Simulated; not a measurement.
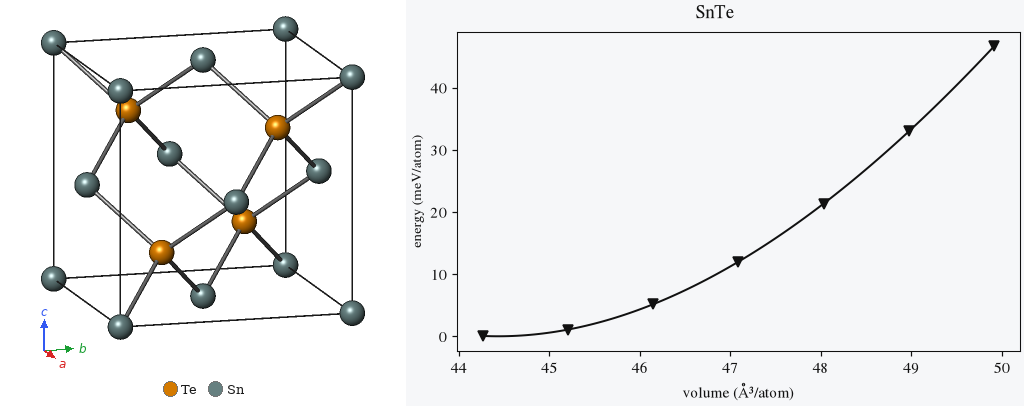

Plotted: energy against volume for SnTe, space group F-43m (No. 216). The conventional cell is drawn beside the plot.

Cell as given: a = 5.107 Å, b = 5.107 Å, c = 5.107 Å, α = 60.00°, β = 60.00°, γ = 60.00°; 2 atoms.

Method: plane-wave DFT, no spin polarisation; energies at scaled volumes of the given cell, shape and fractions fixed, counted from the fit's minimum, third-order Birch-Murnaghan fit. Level: PBEsol.

k mesh 7×7×7; occupations Fermi–Dirac; smearing width 0.05 eV; potentials built-in PAW; wave cutoff 420 eV; density cutoff 1680 eV.

This calculation gives: equilibrium volume 44.44 Å³/atom and bulk modulus 26.5 GPa.

Now the level changes from PBEsol to PBE0. The second calculation uses k mesh 4×4×4. What happens?

The equilibrium volume rises from 44.44 to 46.04 Å³/atom (+3.6 %) and the bulk modulus hardly changes (26.5 and 26.6 GPa).

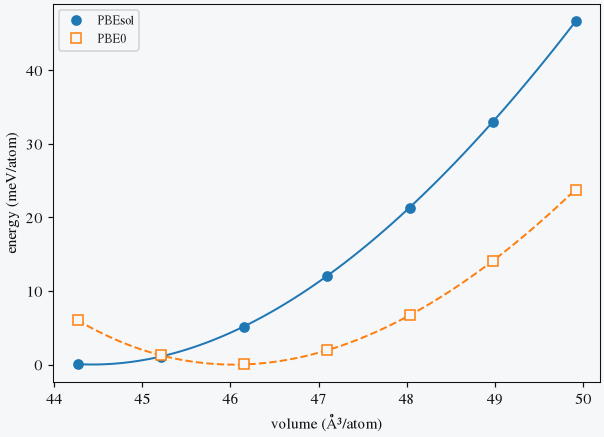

The two results together.

For PBEsol, limits of the calculation: the fit and the printed pressures may not fully agree, or the minimum may lie near the end of the range.

V0 and the bulk modulus come from third-order Birch–Murnaghan fits.

Wall times with 2 atoms in the input: PBEsol single point (7 runs), 5.6 to 8 s each; PBEsol equation of state, 46 s; PBE0 single point (7 runs), 91 s to 2.4 min each; PBE0 equation of state, 14 min. They ran on 2 threads of Intel Xeon at 2.5 GHz (Skylake/Cascade Lake). The times give a sense of scale, and aren't a controlled comparison. The hosts were shared, so the times are rough. The program was a development build.
